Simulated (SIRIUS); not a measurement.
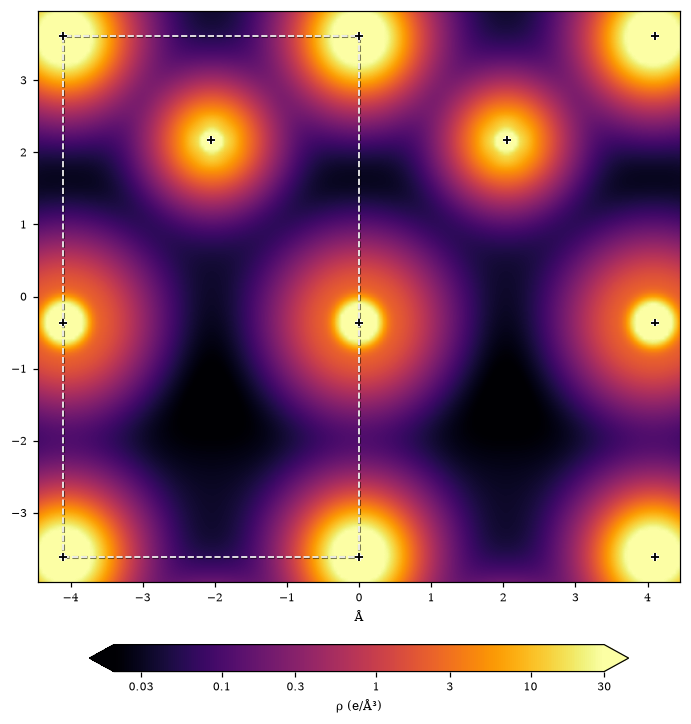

The electron density on a plane through atoms (crosses mark nuclei in the plane).

The calculation used Kohn-Sham DFT of a periodic cell, LDA, all-electron FP-LAPW in SIRIUS 7.12.0.

Candidates:
A. LiH, a = 4.07 Å, b = 4.07 Å, c = 4.07 Å, α = 90.00°, β = 90.00°, γ = 90.00°. Space group Fm-3m.
B. PbClF, a = 4.11 Å, b = 4.11 Å, c = 7.23 Å, α = 90.00°, β = 90.00°, γ = 90.00°. Space group P4/nmm.

**Which candidate gave the map?**

Candidate B: PbClF on the (100) plane of the conventional cell, which holds Pb, Cl and F. Pb–F (2.51 Å): ρ at the midpoint is about 0.28 e/Å³.

Time and hardware: of two timed runs behind this (LDA band structure), the shorter took 18 s of wall time and the longer 30 min, on 1 to 2 threads of Arm Neoverse V1 or Arm Neoverse V2. Shared hosts.
